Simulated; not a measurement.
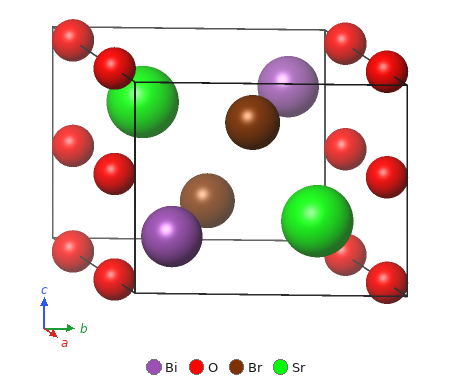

Structure drawing (spheres-only), viewed slightly off an axis. The wireframe shows the simulation cell.

```xyz
10
Lattice="5.7799 0.0000 0.0000 2.8899 -6.4259 0.0000 0.0000 0.0000 -5.6580" Properties=species:S:1:pos:R:3 pbc="T T T"
Bi    2.8899   -5.4029   -4.2435
Bi    5.7799   -1.0230   -1.4145
O     1.4276    0.0000    0.0000
O     4.3522    0.0000   -2.8290
O     4.3522    0.0000    0.0000
O     1.4276    0.0000   -2.8290
Br    5.7799   -3.2695   -4.2435
Br    2.8899   -3.1564   -1.4145
Sr    2.8899   -1.3584   -4.2435
Sr    5.7799   -5.0675   -1.4145
```

Electronic-structure method: unnamed code, DFT, PAW plane waves, PBEsol. Parameters: plane waves up to 420 eV, a 5×5×5 grid in reciprocal space, Fermi-Dirac smearing of 0.027 eV, no spin polarisation.

What does a Bader analysis give?

Answer. Sr +1.57 e; Bi +1.66 e; Br -0.77 e; O -1.23 e.

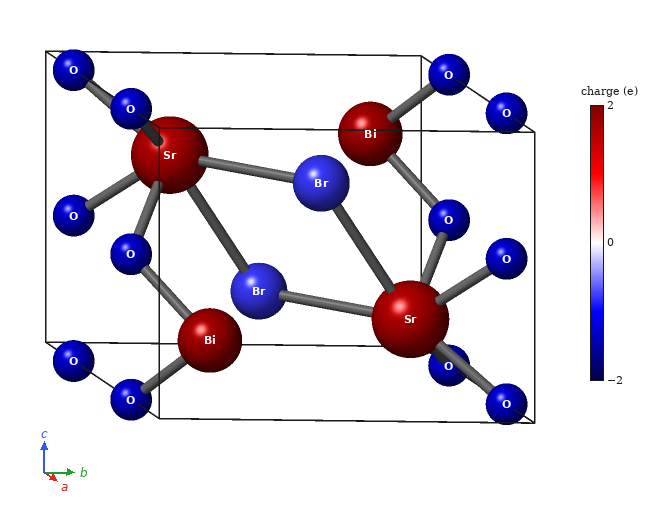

The atoms coloured by those charges.

Provenance: a structure as deposited in the Crystallography Open Database, scaled to 100.6 % of the listed volume; not relaxed. The program was used for an electronic-structure calculation on it.

At this level of theory the cell isn't at rest (forces up to 1.1 eV/Å), so its distances can differ from those at equilibrium, the more so the softer the solid.

Run time: the run behind this (10 atoms in its input) took 87 s on one thread (processor not recorded). The program was a development build.
